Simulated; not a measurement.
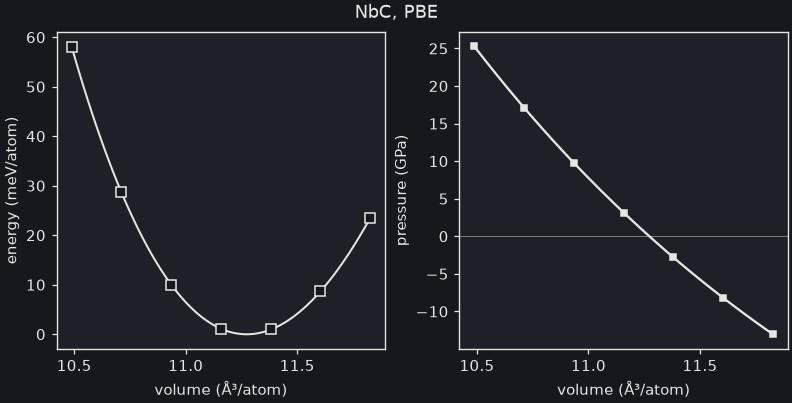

The picture above shows the energy and pressure against volume for NbC, space group Fm-3m (No. 225).

Cell as given: a = 3.160 Å, b = 3.160 Å, c = 3.160 Å, α = 60.00°, β = 60.00°, γ = 60.00°; 2 atoms.

Calculation: all-electron LAPW DFT, no spin polarisation; energies at scaled volumes of the given cell, shape and fractions fixed, counted from the fit's minimum, third-order Birch-Murnaghan fit. Level: PBE.

- k mesh: 10×10×10
- occupations: Fermi–Dirac
- smearing width: 0.05 eV
- potentials: all electron LAPW, scalar relativistic
- program settings: basis error eV/atom 0.0005

The numbers behind the figure:

```json
{"volume (Å³/atom)": "10.49", "energy (meV/atom)": "58.08", "pressure (GPa)": "25.26"}
{"volume (Å³/atom)": "10.71", "energy (meV/atom)": "28.68", "pressure (GPa)": "17.11"}
{"volume (Å³/atom)": "10.93", "energy (meV/atom)": "10.04", "pressure (GPa)": "9.77"}
{"volume (Å³/atom)": "11.16", "energy (meV/atom)": "1.12", "pressure (GPa)": "3.16"}
{"volume (Å³/atom)": "11.38", "energy (meV/atom)": "0.96", "pressure (GPa)": "-2.81"}
{"volume (Å³/atom)": "11.60", "energy (meV/atom)": "8.68", "pressure (GPa)": "-8.19"}
{"volume (Å³/atom)": "11.83", "energy (meV/atom)": "23.53", "pressure (GPa)": "-13.04"}
```

Time and hardware: the PBE equation of state behind this (2 atoms in its input) took 64 s of wall time on one thread of Arm Neoverse V1. The host was shared, so the time is rough. The program was a development build.
